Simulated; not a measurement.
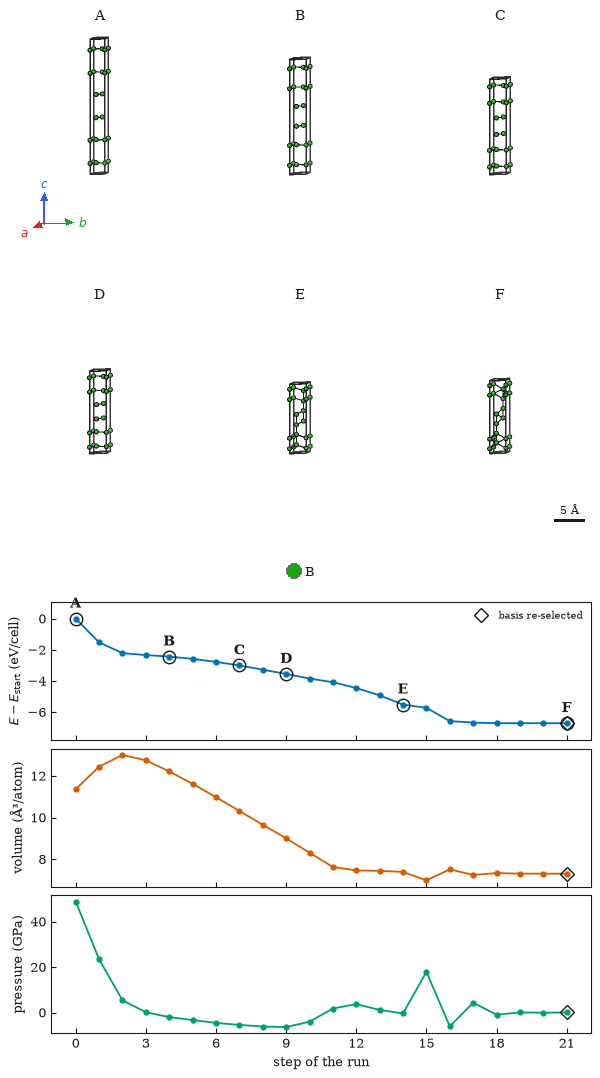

Frames of a relaxation of solid B (a generated structure, set up in R-3m) (coarse preliminary run), marked on the history of the run. A ball-and-stick model of the conventional cell (3 times the calculation's cell), seen slightly off an axis. Lengths and directions refer to the drawn axes.

Case: C → B on all its sites, cell and atoms relaxed.

Method: DFT r2SCAN, scalar-relativistic, plane waves, PAW. Settings: plane-wave cutoff 500 eV; k-point mesh 12 × 12 × 12; occupations gaussian; smearing width 0.1 eV; no spin polarisation; cell and atoms relaxed; force threshold 0.05 eV/Å; at most 60 steps.

Describe the path.

Answer. The largest moves relative to the cell, 0.68 Å, are those of B atoms. Cell: a = b 2.610 → 2.853 Å (+9.3 %), c 23.103 → 12.440 Å (−46.2 %). Volume −35.7 %. Near-neighbour distances that change, for instance: B–B 4.234 → 1.822 Å, B–B 3.957 → 1.638 Å, B–B 3.744 → 1.650 Å, B–B 1.507 → 1.858 Å. New near contacts form: B–B (3.74 → 1.65 Å), B–B (3.96 → 1.64 Å), B–B (4.23 → 1.82 Å). Among the angles between lasting bonds that change: B–B–B 120.0° → 100.3°. The space group stays R-3m (No. 166). After 20 accepted moves (21 points after the start) the energy has fallen by 6.710 eV per cell of the calculation. The largest force component goes from 0.015 to 0.0035 eV/Å. The pressure goes from 48.76 to 0.04 GPa. At 1 point the geometry stayed and the basis and grid were re-selected for the new cell (energy shift of 0.7 meV per cell of the calculation at most each time). Energy changes below include the shifts from bases selected anew. From step 0 to 4: volume +7.5 %, energy −2.435 eV per cell of the calculation. From step 4 to 7: B atoms move most (0.02 Å), volume −15.5 %, energy −0.570 eV per cell of the calculation. From step 7 to 9: B atoms move most (0.02 Å), volume −12.7 %, energy −0.545 eV per cell of the calculation. From step 9 to 14: B atoms move most (0.37 Å), volume −17.9 %, energy −1.966 eV per cell of the calculation. From step 14 to 21: B atoms move most (0.28 Å), volume −1.1 %, energy −1.194 eV per cell of the calculation.

```
step  E − E(0), meV/atom  largest force component, eV/Å  pressure, GPa  volume, Å³/atom                      note
   0                0.00                         0.0146          48.76           11.359                          
   1             -380.36                         0.0082          23.41           12.439                          
   2             -553.18                         0.0067           5.39           13.003                          
   3             -584.00                         0.0225           0.17           12.745                          
   4             -608.64                         0.0331          -1.97           12.214                          
   5             -645.01                         0.0759          -3.30           11.616                          
   6             -693.58                         0.1522          -4.54           10.976                          
   7             -751.25                         0.2408          -5.41           10.318                          
   8             -818.56                         0.3228          -6.13            9.651                          
   9             -887.48                         0.5769          -6.36            9.007                          
  10             -960.71                         1.0232          -4.02            8.311                          
  11            -1020.10                         1.5912           1.77            7.629                          
  12            -1113.19                         2.0560           3.71            7.462                          
  13            -1230.87                         2.5004           1.16            7.443                          
  14            -1378.90                         2.9131          -0.37            7.391                          
  15            -1430.85                         2.2339          17.92            6.987                          
  16            -1644.16                         1.1446          -6.05            7.512                          
  17            -1667.88                         0.9371           4.35            7.247                          
  18            -1676.99                         0.2353          -0.94            7.335                          
  19            -1677.15                         0.1842           0.06            7.309                          
  20            -1677.29                         0.0031          -0.05            7.307                          
  21            -1677.46                         0.0035           0.04            7.307  same geometry, new basis
```

The r2SCAN cell relaxation behind this (4 atoms in its input) took 5.2 min (wall time) on one thread of Arm Neoverse V2, with a peak memory of 0.49 GiB. The command was `dft run input.yaml --threads 1 --pin off --max-ram 2560MiB --backend cpu --events-out ev --progress --plain --runs-dir out`. The host was shared with other jobs. The program was a development build.
